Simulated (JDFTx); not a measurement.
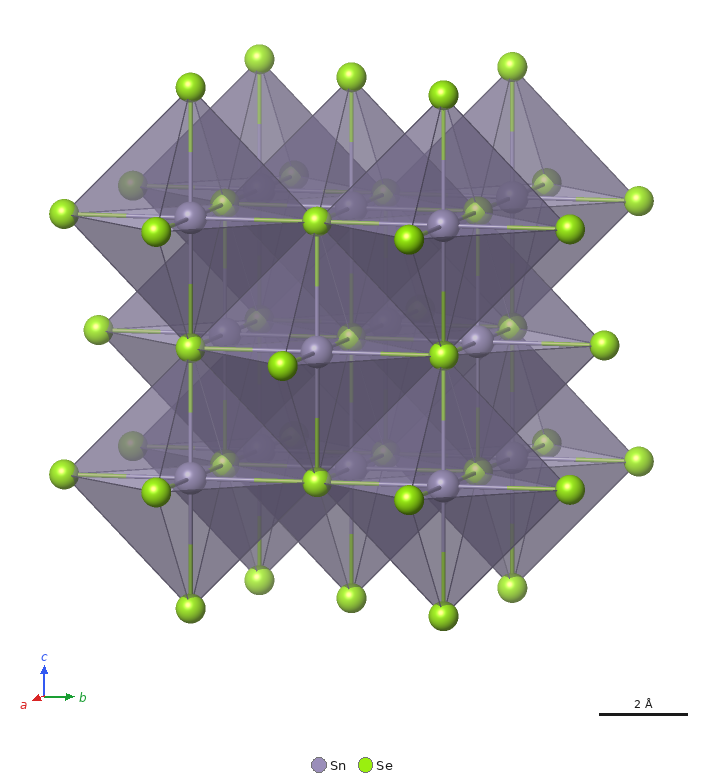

Fig. 1: The starting structure (polyhedral view of the cell 4 times as large as that of the calculation, set on its symmetry axes, seen slightly off an axis; polyhedra are completed across the faces of the cell). An atom can appear more than once, as a periodic image.

# Geometry relaxation, with input and output: SnSe (part 1 of 2)

The run: geometry relaxation of SnSe (Fm-3m, 2 atoms in the cell). Method and program: Kohn-Sham DFT of a periodic cell, r2SCAN, SG15-PBE-1.2, no spin polarisation (JDFTx 1.7.0 (patched build)).

The structure derives from an entry of the Crystallography Open Database.

The input:
```
lattice \
    0.0000000000     5.6880756351     5.6880756351 \
    5.6880756351     0.0000000000     5.6880756351 \
    5.6880756351     5.6880756351     0.0000000000
coords-type Lattice
ion Sn     0.0000000000     0.0000000000     0.0000000000 1
ion Se     0.5000000000     0.5000000000     0.5000000000 1

ion-species pseudo/Sn.upf
ion-species pseudo/Se.upf
elec-cutoff 40 320
elec-ex-corr mgga-x-r2scan mgga-c-r2scan
kpoint-folding 3 3 3
elec-smearing Fermi 0.0018374661
elec-n-bands 16
electronic-SCF nIterations 100 energyDiffThreshold 1e-09
electronic-minimize nIterations 30 energyDiffThreshold 1e-7
forces-output-coords Cartesian
lattice-minimize nIterations 40 energyDiffThreshold 1e-6

dump-name run.$VAR
dump End Ecomponents EigStats BandEigs Kpoints Forces Stress ElecDensity KEdensity
```

Run on 1 thread of Intel Xeon (Granite Rapids), 32 GiB of memory available, shared host.

Run as:
```bash
jdftx -c 1 -i SnSe.in -o SnSe.out
```

Output:
```
*************** JDFTx 1.7.0 (patched build) ***************

Input parsed successfully to the following command list (including defaults):
[... the input with its defaults ...]

---------- Setting up symmetries ----------

Found 48 point-group symmetries of the bravais lattice
Found 48 space-group symmetries with basis
Applied RMS atom displacement 0 bohrs to make symmetries exact.

---------- Initializing the Grid ----------
R =
[            0      5.68808      5.68808  ]
[      5.68808            0      5.68808  ]
[      5.68808      5.68808            0  ]
unit cell volume = 368.066
G =
[  -0.552312   0.552312   0.552312  ]
[   0.552312  -0.552312   0.552312  ]
[   0.552312   0.552312  -0.552312  ]
Minimum fftbox size, Smin = [  68  68  68  ]
Chosen fftbox size, S = [  70  70  70  ]

---------- Initializing tighter grid for wavefunction operations ----------
R =
[            0      5.68808      5.68808  ]
[      5.68808            0      5.68808  ]
[      5.68808      5.68808            0  ]
unit cell volume = 368.066
G =
[  -0.552312   0.552312   0.552312  ]
[   0.552312  -0.552312   0.552312  ]
[   0.552312   0.552312  -0.552312  ]
Minimum fftbox size, Smin = [  48  48  48  ]
Chosen fftbox size, S = [  48  48  48  ]

---------- Exchange Correlation functional ----------
Initialized LibXC exchange functional 'Re-regularized SCAN exchange by Furness et al'
Initialized LibXC correlation functional 'Re-regularized SCAN correlation by Furness et al'

---------- Setting up pseudopotentials ----------
Width of ionic core gaussian charges (only for fluid interactions / plotting) set to 0

Reading pseudopotential file 'pseudo/Sn.upf':
  'Sn' pseudopotential, 'PBE' functional
  Generated using ONCVPSP code by D. R. Hamann
  14 valence electrons, 0 orbitals, 6 projectors, 602 radial grid points, with lMax = 2
  Core radius for overlap checks: 2.76 bohrs.

Reading pseudopotential file 'pseudo/Se.upf':
  'Se' pseudopotential, 'PBE' functional
  Generated using ONCVPSP code by D. R. Hamann
  6 valence electrons, 0 orbitals, 6 projectors, 602 radial grid points, with lMax = 2
  Core radius for overlap checks: 2.56 bohrs.

Initialized 2 species with 2 total atoms.

Folded 1 k-points by 3x3x3 to 27 k-points.

---------- Setting up k-points, bands, fillings ----------
Reduced to 4 k-points under symmetry.
Computing the number of bands and number of electrons
Calculating initial fillings.
nElectrons:  20.000000   nBands: 16   nStates: 4

----- Setting up reduced wavefunction bases (one per k-point) -----
average nbasis = 4454.111 , ideal nbasis = 4447.440

---------- Setting up ewald sum ----------
Optimum gaussian width for ewald sums = 2.583426 bohr.
Real space sum over 1331 unit cells with max indices [  5  5  5  ]
Reciprocal space sum over 2197 terms with max indices [  6  6  6  ]

---------- Allocating electronic variables ----------
Initializing wave functions:  (No orbitals for LCAO)  bandwidth-limited random numbers

--------- Lattice Minimization ---------

Setting the auxilliary hamiltonian equal to the subspace hamiltonian.

-------- Electronic minimization -----------
Will mix electronic and kinetic density at each iteration.
	FillingsUpdate:  mu: +0.783495382  nElectrons: 20.000000
	FillingsUpdate:  mu: +0.058388084  nElectrons: 20.000000
SCF: Cycle:  0   F: -58.852007877824263   dF: -1.468e+01   |Residual|: 4.240e+00   |deigs|: 1.264e+00
	FillingsUpdate:  mu: -0.061525538  nElectrons: 20.000000
SCF: Cycle:  1   F: -62.702930374269897   dF: -3.851e+00   |Residual|: 5.714e+00   |deigs|: 3.438e-01
	FillingsUpdate:  mu: -0.020258803  nElectrons: 20.000000
SCF: Cycle:  2   F: -59.153949195152265   dF: +3.549e+00   |Residual|: 9.073e+00   |deigs|: 4.012e-01
	FillingsUpdate:  mu: +0.478707466  nElectrons: 20.000000
SCF: Cycle:  3   F: -60.359448117907498   dF: -1.205e+00   |Residual|: 3.357e+00   |deigs|: 1.464e+00
	FillingsUpdate:  mu: +0.292313656  nElectrons: 20.000000
SCF: Cycle:  4   F: -68.972553632141995   dF: -8.613e+00   |Residual|: 2.349e+00   |deigs|: 3.639e-01
	FillingsUpdate:  mu: +0.281047176  nElectrons: 20.000000
SCF: Cycle:  5   F: -68.902520371808109   dF: +7.003e-02   |Residual|: 2.746e+00   |deigs|: 1.228e-02
	FillingsUpdate:  mu: +0.320554291  nElectrons: 20.000000
SCF: Cycle:  6   F: -69.134278887329856   dF: -2.318e-01   |Residual|: 2.217e+00   |deigs|: 1.723e-01
	FillingsUpdate:  mu: +0.328304599  nElectrons: 20.000000
SCF: Cycle:  7   F: -69.418353040981430   dF: -2.841e-01   |Residual|: 1.785e+00   |deigs|: 8.098e-02
	FillingsUpdate:  mu: +0.340058443  nElectrons: 20.000000
SCF: Cycle:  8   F: -69.428771474710842   dF: -1.042e-02   |Residual|: 7.833e-01   |deigs|: 7.650e-02
	FillingsUpdate:  mu: +0.365144796  nElectrons: 20.000000
SCF: Cycle:  9   F: -69.438059882997280   dF: -9.288e-03   |Residual|: 4.021e-01   |deigs|: 3.418e-02
	FillingsUpdate:  mu: +0.352814961  nElectrons: 20.000000
SCF: Cycle: 10   F: -69.451027059932485   dF: -1.297e-02   |Residual|: 1.371e-01   |deigs|: 3.907e-02
	FillingsUpdate:  mu: +0.345434876  nElectrons: 20.000000
SCF: Cycle: 11   F: -69.454823794624502   dF: -3.797e-03   |Residual|: 7.726e-02   |deigs|: 7.218e-03
	FillingsUpdate:  mu: +0.340285407  nElectrons: 20.000000
SCF: Cycle: 12   F: -69.455339119381208   dF: -5.153e-04   |Residual|: 1.247e-02   |deigs|: 1.037e-02
	FillingsUpdate:  mu: +0.339160138  nElectrons: 20.000000
SCF: Cycle: 13   F: -69.455322906372814   dF: +1.621e-05   |Residual|: 2.604e-02   |deigs|: 1.453e-03
	FillingsUpdate:  mu: +0.340286040  nElectrons: 20.000000
SCF: Cycle: 14   F: -69.455360667586035   dF: -3.776e-05   |Residual|: 3.756e-03   |deigs|: 2.447e-03
	FillingsUpdate:  mu: +0.340263621  nElectrons: 20.000000
SCF: Cycle: 15   F: -69.455361214623323   dF: -5.470e-07   |Residual|: 1.867e-03   |deigs|: 2.417e-05
	FillingsUpdate:  mu: +0.340228340  nElectrons: 20.000000
SCF: Cycle: 16   F: -69.455361406580280   dF: -1.920e-07   |Residual|: 6.574e-04   |deigs|: 6.146e-05
	FillingsUpdate:  mu: +0.340204709  nElectrons: 20.000000
SCF: Cycle: 17   F: -69.455361443141626   dF: -3.656e-08   |Residual|: 1.918e-04   |deigs|: 7.536e-05
	FillingsUpdate:  mu: +0.340218254  nElectrons: 20.000000
SCF: Cycle: 18   F: -69.455361456208664   dF: -1.307e-08   |Residual|: 5.438e-05   |deigs|: 1.632e-05
	FillingsUpdate:  mu: +0.340213520  nElectrons: 20.000000
SCF: Cycle: 19   F: -69.455361459483214   dF: -3.275e-09   |Residual|: 3.574e-05   |deigs|: 5.407e-06
	FillingsUpdate:  mu: +0.340213226  nElectrons: 20.000000
SCF: Cycle: 20   F: -69.455361459744481   dF: -2.613e-10   |Residual|: 2.878e-05   |deigs|: 9.492e-07
	FillingsUpdate:  mu: +0.340212585  nElectrons: 20.000000
SCF: Cycle: 21   F: -69.455361459763196   dF: -1.872e-11   |Residual|: 1.432e-05   |deigs|: 8.937e-07
SCF: Converged (|Delta E|<1.000000e-09 for 2 iters).

Setting wave functions to eigenvectors of Hamiltonian
# Lattice vectors:
R =
[            0      5.68808      5.68808  ]
[      5.68808            0      5.68808  ]
[      5.68808      5.68808            0  ]
unit cell volume = 368.066

# Strain tensor in Cartesian coordinates:
[            0            0            0  ]
[            0            0            0  ]
[            0            0            0  ]

# Stress tensor in Cartesian coordinates [Eh/a0^3]:
[  6.67662e-05            0            0  ]
[            0  6.67662e-05            0  ]
[            0            0  6.67662e-05  ]

# Ionic positions in lattice coordinates:
ion Sn   0.000000000000000   0.000000000000000   0.000000000000000 1
ion Se   0.500000000000000   0.500000000000000   0.500000000000000 1

# Forces in Cartesian coordinates:
force Sn  -0.000000000000000   0.000000000000000   0.000000000000000 1
force Se   0.000000000000000   0.000000000000000   0.000000000000000 1

# Energy components:
   Eewald =      -54.7972287039937598
       EH =       14.4180856183359882
     Eloc =      -41.4535246159556436
      Enl =      -12.9612220030217209
      Exc =       -9.0456051240225221
       KE =       34.3841333689392883
-------------------------------------
     Etot =      -69.4553614597183611
       TS =        0.0000000000448389
-------------------------------------
        F =      -69.4553614597631963

LatticeMinimize: Iter:   0  F: -69.455361459763196  |grad|_K:  5.939e-03

-------- Electronic minimization -----------
Will mix electronic and kinetic density at each iteration.
	FillingsUpdate:  mu: +0.340212585  nElectrons: 20.000000
	FillingsUpdate:  mu: +0.341334466  nElectrons: 20.000000
SCF: Cycle:  0   F: -69.455391367166868   dF: -2.351e-05   |Residual|: 1.532e-02   |deigs|: 2.462e-06
	FillingsUpdate:  mu: +0.341197481  nElectrons: 20.000000
SCF: Cycle:  1   F: -69.455394369460151   dF: -3.002e-06   |Residual|: 8.154e-03   |deigs|: 4.718e-04
	FillingsUpdate:  mu: +0.341053842  nElectrons: 20.000000
SCF: Cycle:  2   F: -69.455395894619159   dF: -1.525e-06   |Residual|: 1.863e-03   |deigs|: 5.241e-04
	FillingsUpdate:  mu: +0.341097456  nElectrons: 20.000000
SCF: Cycle:  3   F: -69.455396035461604   dF: -1.408e-07   |Residual|: 1.466e-03   |deigs|: 1.953e-04
	FillingsUpdate:  mu: +0.341065716  nElectrons: 20.000000
SCF: Cycle:  4   F: -69.455396080390685   dF: -4.493e-08   |Residual|: 3.200e-04   |deigs|: 8.283e-05
	FillingsUpdate:  mu: +0.341061461  nElectrons: 20.000000
SCF: Cycle:  5   F: -69.455396083925137   dF: -3.534e-09   |Residual|: 7.495e-05   |deigs|: 1.587e-05
	FillingsUpdate:  mu: +0.341061195  nElectrons: 20.000000
SCF: Cycle:  6   F: -69.455396084770101   dF: -8.450e-10   |Residual|: 6.183e-05   |deigs|: 5.049e-06
	FillingsUpdate:  mu: +0.341061823  nElectrons: 20.000000
SCF: Cycle:  7   F: -69.455396084904308   dF: -1.342e-10   |Residual|: 5.612e-06   |deigs|: 4.106e-06
SCF: Converged (|Delta E|<1.000000e-09 for 2 iters).

Setting wave functions to eigenvectors of Hamiltonian
LatticeMinimize: 	Wolfe criterion not satisfied: alpha: 1  (E-E0)/|gdotd0|: -0.981572  gdotd/gdotd0: 0.962881 (taking cubic step)

-------- Electronic minimization -----------
Will mix electronic and kinetic density at each iteration.
	FillingsUpdate:  mu: +0.341061823  nElectrons: 20.000000
	FillingsUpdate:  mu: +0.343308879  nElectrons: 20.000000
SCF: Cycle:  0   F: -69.455442535451851   dF: -9.402e-05   |Residual|: 3.065e-02   |deigs|: 6.987e-06
	FillingsUpdate:  mu: +0.343034729  nElectrons: 20.000000
SCF: Cycle:  1   F: -69.455454615174844   dF: -1.208e-05   |Residual|: 1.631e-02   |deigs|: 9.437e-04
	FillingsUpdate:  mu: +0.342747780  nElectrons: 20.000000
SCF: Cycle:  2   F: -69.455460705274021   dF: -6.090e-06   |Residual|: 3.710e-03   |deigs|: 1.045e-03
	FillingsUpdate:  mu: +0.342835050  nElectrons: 20.000000
SCF: Cycle:  3   F: -69.455461266323056   dF: -5.610e-07   |Residual|: 2.946e-03   |deigs|: 3.896e-04
	FillingsUpdate:  mu: +0.342771522  nElectrons: 20.000000
SCF: Cycle:  4   F: -69.455461446889302   dF: -1.806e-07   |Residual|: 6.346e-04   |deigs|: 1.665e-04
	FillingsUpdate:  mu: +0.342763068  nElectrons: 20.000000
SCF: Cycle:  5   F: -69.455461460983955   dF: -1.409e-08   |Residual|: 1.525e-04   |deigs|: 3.121e-05
	FillingsUpdate:  mu: +0.342762623  nElectrons: 20.000000
SCF: Cycle:  6   F: -69.455461464334419   dF: -3.350e-09   |Residual|: 1.214e-04   |deigs|: 1.044e-05
	FillingsUpdate:  mu: +0.342763850  nElectrons: 20.000000
SCF: Cycle:  7   F: -69.455461464855986   dF: -5.216e-10   |Residual|: 1.101e-05   |deigs|: 8.040e-06
	FillingsUpdate:  mu: +0.342763181  nElectrons: 20.000000
SCF: Cycle:  8   F: -69.455461464938736   dF: -8.275e-11   |Residual|: 1.202e-05   |deigs|: 1.324e-06
SCF: Converged (|Delta E|<1.000000e-09 for 2 iters).

Setting wave functions to eigenvectors of Hamiltonian
# Lattice vectors:
R =
[            0      5.67991      5.67991  ]
[      5.67991            0      5.67991  ]
[      5.67991      5.67991            0  ]
unit cell volume = 366.484

# Strain tensor in Cartesian coordinates:
[  -0.00143499            0            0  ]
[            0  -0.00143499            0  ]
[            0            0  -0.00143499  ]

# Stress tensor in Cartesian coordinates [Eh/a0^3]:
[  5.95723e-05            0            0  ]
[            0  5.95723e-05            0  ]
[            0            0  5.95723e-05  ]

# Ionic positions in lattice coordinates:
ion Sn  -0.000000000000000   0.000000000000000  -0.000000000000000 1
ion Se   0.500000000000000   0.500000000000000   0.500000000000000 1

# Forces in Cartesian coordinates:
force Sn   0.000000000000000  -0.000000000000000   0.000000000000000 1
force Se  -0.000000000000000  -0.000000000000000   0.000000000000000 1

# Energy components:
   Eewald =      -54.8759750308059537
       EH =       14.3803436717414055
     Eloc =      -41.3396878715966025
      Enl =      -12.9603768542671300
      Exc =       -9.0476638226633810
       KE =       34.3878984426967307
-------------------------------------
     Etot =      -69.4554614648949382
       TS =        0.0000000000438026
-------------------------------------
        F =      -69.4554614649387361

LatticeMinimize: Iter:   1  F: -69.455461464938736  |grad|_K:  5.277e-03  alpha:  3.000e+00  linmin: -1.000e+00
```
